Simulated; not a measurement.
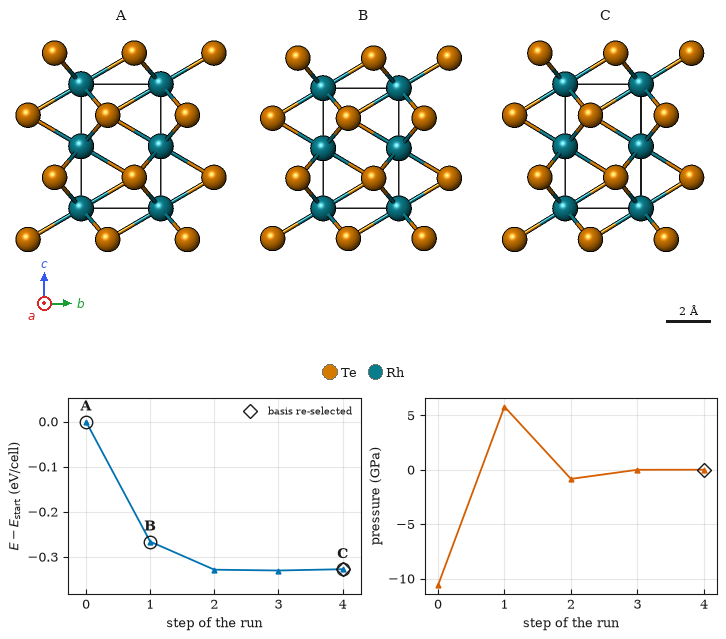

Frames of a relaxation of solid TeRh (a generated structure, set up in P6_3/mmc) (coarse preliminary run), marked on the history of the run. Style: ball-and-stick. Shown: the cell of the calculation, along the a axis.

Case: Pd → Rh on all its sites, cell and atoms relaxed.

The calculation used DFT PBEsol, scalar-relativistic, plane waves, PAW. Settings: plane-wave cutoff 420 eV; k-point mesh 6 × 6 × 4; occupations gaussian; smearing width 0.1 eV; no spin polarisation; cell and atoms relaxed; force threshold 0.05 eV/Å; at most 60 steps.

Q: Describe the path.

A: No atom moves by more than 0.005 Å relative to the cell. The volume changes by −9.4 %, with a = b 4.187 → 3.987 Å (−4.8 %), c 5.659 → 5.654 Å (−0.1 %). Among the contacts that change: Rh–Te 2.801 → 2.701 Å. Among the angles between lasting bonds that change: Rh–Te–Rh 60.7° → 63.1°. The space group stays P6_3/mmc (No. 194). Over 3 accepted moves (4 points after the start) the energy falls by 0.327 eV per cell of the calculation. All forces vanish by symmetry, so only the cell relaxes. Pressure: −10.62 GPa at the start and 0.01 GPa at the end. At 1 point the geometry stayed and the basis and grid were re-selected for the new cell (energy shift of 2.9 meV per cell of the calculation at most each time). Cost: 6 s on 1 thread of AMD EPYC 9R45 96-Core Processor (Zen 5), on a shared host, peak memory 0.45 GiB. Energy changes below include the shifts from bases selected anew. From step 0 to 1: volume −12.6 %, energy −0.266 eV per cell of the calculation. From step 1 to 4: volume +3.6 %, energy −61.2 meV per cell of the calculation.

```csv
step,"E − E(0), meV/atom","pressure, GPa","volume, Å³/atom",note
0,0.00,-10.62,21.484,
1,-66.52,5.80,18.786,
2,-82.09,-0.83,19.577,
3,-82.54,0.01,19.459,
4,-81.82,0.01,19.459,"same geometry, new basis"
```
